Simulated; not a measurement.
# BaHgO2: what the electrons do

Space group R-3m. The cell comes from a database of computed structures, not from a measurement.

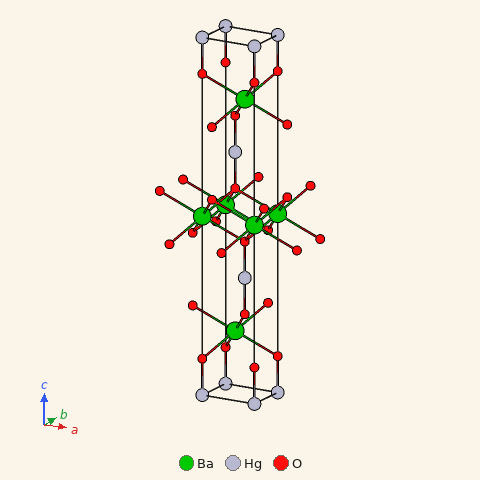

The conventional cell.

```
Ba Hg O
1.0
     4.16020    0.00000    0.00000
    -2.08010    3.60284    0.00000
     0.00000    0.00000   19.50855
Ba Hg O
3 3 6
Cartesian
  0.0000 2.4019 3.2515
  0.0000 0.0000 9.7543
  2.0801 1.2009 16.2571
  0.0000 0.0000 0.0000
  2.0801 1.2009 6.5028
  0.0000 2.4019 13.0058
  2.0801 1.2009 4.5205
  0.0000 2.4019 11.0235
  0.0000 0.0000 17.5263
  0.0000 0.0000 1.9823
  2.0801 1.2009 8.4850
  0.0000 2.4019 14.9880
```

The calculation used an electronic-structure code, DFT PBE, scalar-relativistic, plane waves, PAW.

Core electrons are frozen (PAW), so the maps are meaningful between the atoms, not at the nuclei.

## 1. Bonding charge

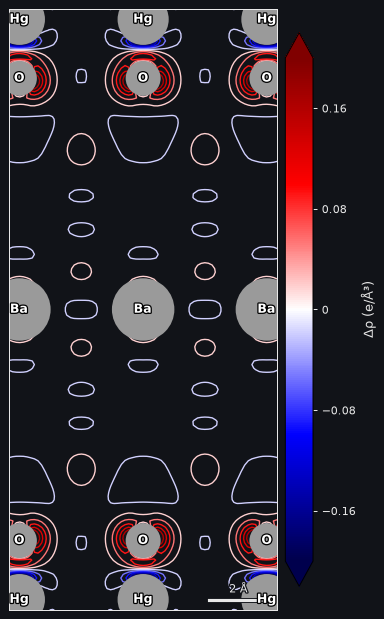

*Bonding charge density, ρ(crystal) − Σ ρ(neutral atoms): a map on the (010) plane of the conventional cell, with grey discs over the atomic cores. Cores are masked to 1.0 Å (Ba), 0.9 Å (Hg) and 0.6 Å (O).*

Describe the bonding charge.

Hg–O (1.98 Å): Δρ is −0.04 e/Å³ at the midpoint (close to a masked core, so read it with care).
Ba–O (2.72 Å): Δρ is +0.02 e/Å³ at the midpoint (this contact isn't in the plane drawn).
Over the whole cell, outside the masked cores, the largest gain lies at the edge of the masked core of O, and the largest loss lies at the edge of the masked core of Hg.
The rearranged charge, half the integral of |Δρ|, is about 0.30 e an atom.
Bader charges: Ba +1.57, Hg +0.70 and O −1.13 e.

## 2. Doping

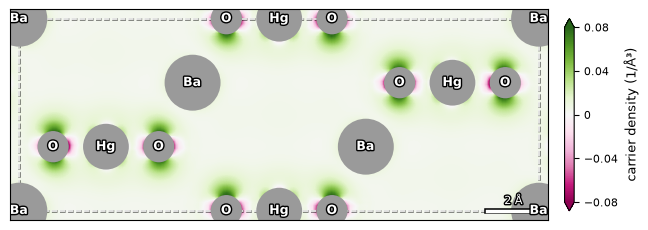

Where the hole sits when 0.25 electron is taken from the 4-atom cell of the calculation (uniform compensating background, atoms fixed); the change of density for each carrier, counted positive where the carrier is: a map on the (110) plane of the conventional cell, with grey discs over the atomic cores. Cores are masked to 1.0 Å (Ba), 0.9 Å (Hg) and 0.6 Å (O).

Where does the doped charge go?

Summed over atomic cells sized by the Bader volumes, the hole divides as O about 50 %, Hg about 30 % and Ba about 20 %; the most favoured element is O, which fills 40 % of the volume.
- Over the whole cell, outside the cores, it is densest at the edge of the masked core of O.
- The counter-flow of charge adds up to under 0.1 e for each carrier.
- These are shares of the net change, screening included; the states that take the carrier can be more concentrated.
- This is very heavy doping, far beyond the dilute limit.

## 3. Change of volume

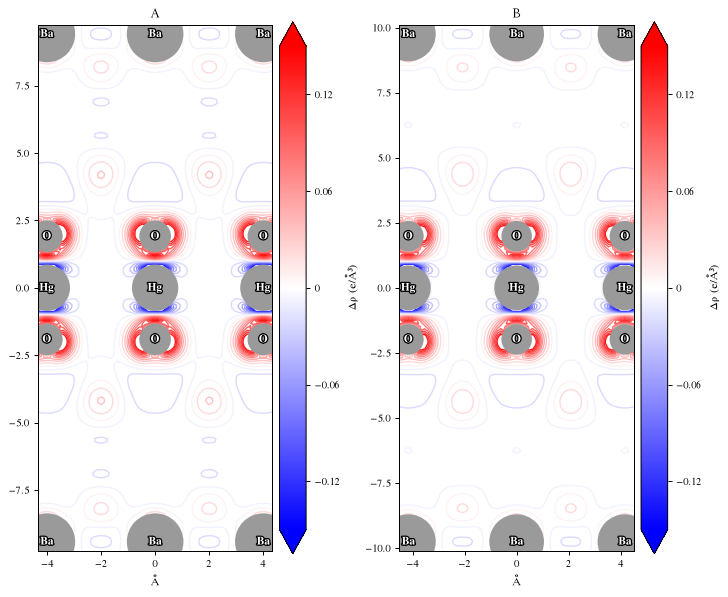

BaHgO2: deformation density on the (010) plane of the conventional cell at two volumes, with the same fractional coordinates and one colour scale. Grey discs cover the cores. Panel A has 90 % of the volume of panel B.

How do bonds, bonding charge and pressure respond to this change of volume?

The pressure is 0.1 GPa in B and 8.2 GPa in A.
- Bader charges in B: Ba +1.57, Hg +0.70 and O −1.13 e; in A: Ba +1.55, Hg +0.72 and O −1.14 e.
- The rearranged charge is 0.30 e an atom in B and 0.29 e in A.
- The scaled cell isn't relaxed: forces reach 0.9 eV/Å.

## 4. Putting it together

Charge passes from Ba (Pauling electronegativity 0.89, the largest loss an atom) to O (3.44, the largest gain), the direction that the scale predicts; the Bader charges fall short of whole formal charges, as they usually do. The two pressures give a mean stiffness −ΔP/Δln V of about 77 GPa over this range, with the atoms held at their fractional positions.

Run times: 38 s (base cell), 38 s (hole) and 35 s (scaled cell), on 1 thread of Intel(R) Xeon(R) Platinum 8488C (Sapphire Rapids), on a shared host.
